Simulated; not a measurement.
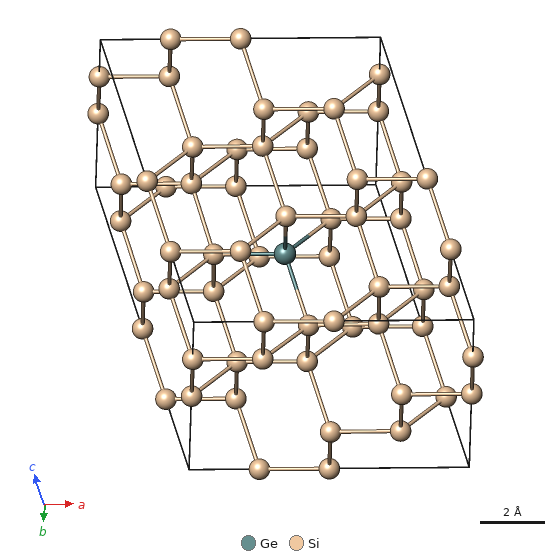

Ball-and-stick drawing of the structure, looking from a general direction. One supercell is framed, with atoms on its boundary repeated. The host is Si, in a cell of 32 sites, and the cell carries a charge of +1.

Where does the cell differ from the host, and how?

Answer. Germanium on a silicon site (a substitutional impurity). It is bonded to four Si in a tetrahedral arrangement at about 2.4 Å.

Run with an electronic-structure code, DFT PBEsol, scalar-relativistic, plane waves, PAW and these settings: a cutoff energy of 420 eV, the zone sampled with 3×3×3 points, Gaussian smearing of 0.02 eV, collinear spins.

Does the defect carry a magnetic moment?

Answer. No net moment in this solution.

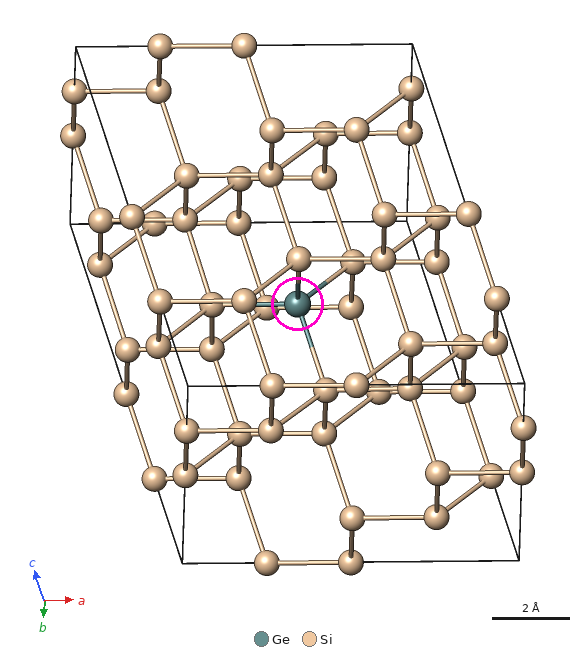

The same cell with a ring at the defect's site.

The atoms were relaxed in the host's cell with DFT PBEsol, scalar-relativistic, plane waves, PAW.

Run time: the PBEsol relaxation behind this (32 atoms in its input) took 4.9 min (wall time) on 4 threads of Arm Neoverse V2, with a peak memory of 2.5 GiB. The machine was shared, so the time is rough. The program was a development build.
